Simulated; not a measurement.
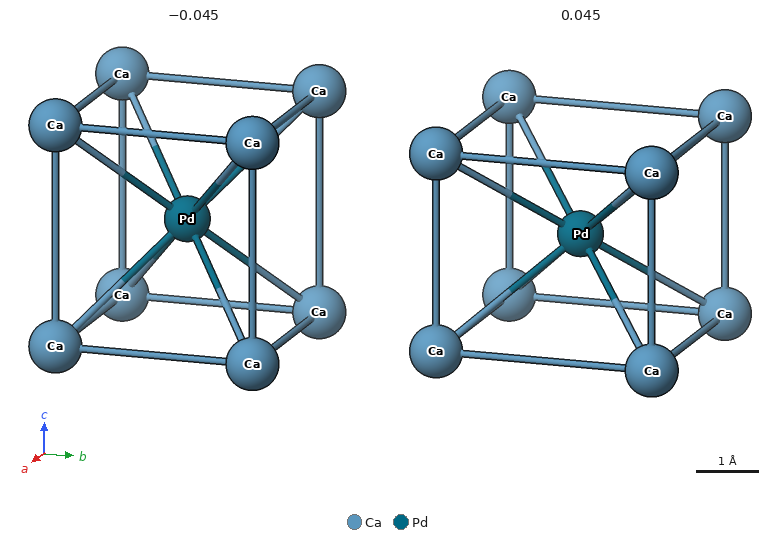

A crystal of CaPd (set up in Pm-3m), under biaxial strain in the a–b plane (c relaxed, atoms fixed by symmetry), with energies (extrapolated to zero smearing) counted from the relaxed crystal, which is the row at zero. The picture shows the first and the last member. A ball-and-stick model of the cell of the calculation, seen slightly off an axis.

Computed with an electronic-structure code: DFT PBE, scalar-relativistic, plane waves, PAW. Settings: plane-wave cutoff 420 eV; k-point mesh 12 × 12 × 12; occupations gaussian; smearing width 0.1 eV; no spin polarisation; force threshold 0.008 eV/Å.

```tsv
strain	energy (meV/atom)	a (Å)	c (Å)
−0.045	24.75	3.378	3.721
−0.03	?	?	?
−0.015	2.49	3.485	3.587
0.0	0.00	3.538	3.538
0.015	2.55	3.591	3.487
0.03	10.85	3.644	3.420
0.045	19.22	3.697	3.328
```

Question: One row is withheld. What does the calculation give there?

Answer: A parabola through three neighbouring rows (−0.045, −0.015, 0.0) gives, with Lagrange weights, (0.3333)(24.75) + (1.0000)(2.49) + (−0.3333)(0.00) = 10.74 meV/atom. The calculation gives 11.29 meV/atom (a = 3.432 Å, c = 3.645 Å). The estimate is 0.55 meV/atom too low. From the first member to the last: Pd–Pd 3.721 → 3.328 Å, Ca–Ca 3.721 → 3.328 Å, Ca–Ca 3.378 → 3.697 Å.

The whole series:

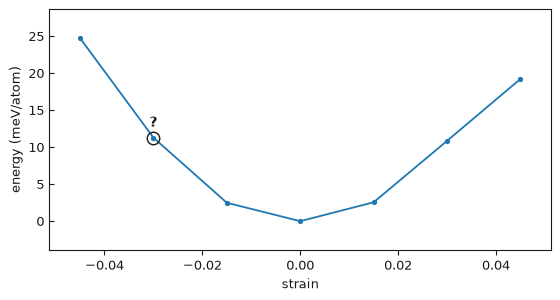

Wall time of the runs with 2 atoms in the input, where recorded: PBE single point, 3.4 s; PBE cell relaxation (6 runs), 13 to 29 s each. They ran on one thread (processor not recorded). This isn't a like-for-like benchmark. The program was a development build.
